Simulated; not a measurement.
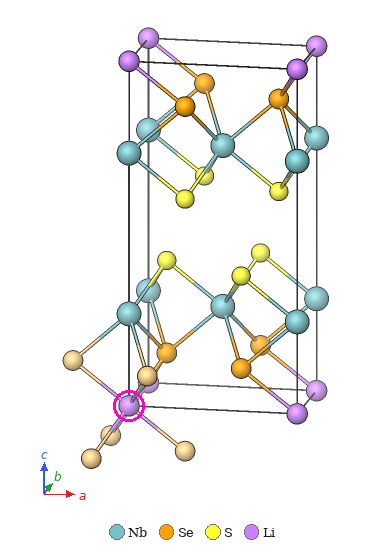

Ball-and-stick drawing of the structure, looking slightly off an axis. Thin lines show the conventional unit cell, with boundary atoms drawn in all their periodic places. The neighbours of the ringed atom that lie outside the box are added in fainter colours.

Cell parameters: a = 5.830 Å, b = 3.366 Å, c = 12.060 Å, α = 90.00°, β = 90.00°, γ = 90.00°.

Question: What is the formula unit?

Answer: LiNb$_{4}$Se$_{4}$S$_{4}$. The cell holds 1 Li, 4 Nb, 4 Se, 4 S, counting shared atoms by their share.

Question: One atom is circled. What is it, and what surrounds it?

Answer: It is the only lithium atom in the cell, bonded to six Se in an octahedral arrangement at about 2.4 Å.

Question: Which space group does it belong to?

Answer: P2/m (No. 10).

Question: What are the neighbours of S?

Answer: Three Nb in a trigonal pyramidal arrangement at about 2.5 Å.

Question: In how many dimensions do the bonds extend?

Answer: The contacts within bonding distance build LiNb4Se4S4 layers parallel to (001).

The initial geometry was a structure based on an entry of the Materials Project. Earlier steps of the study may have refined or changed the cell and positions. The program was used for an electronic-structure calculation on it.

Cost: the PBE+D3(BJ) single point behind this (13 atoms in its input) took 31 s on 2 threads of Intel Xeon 6975P-C (Granite Rapids), with a peak memory of 1.2 GiB. The command was `dft run input.yaml --threads 2 --pin off --max-ram 5120MiB --backend cpu --events-out ev --progress --plain --runs-dir out`. The host was shared, so the time is rough. The program was a development build.
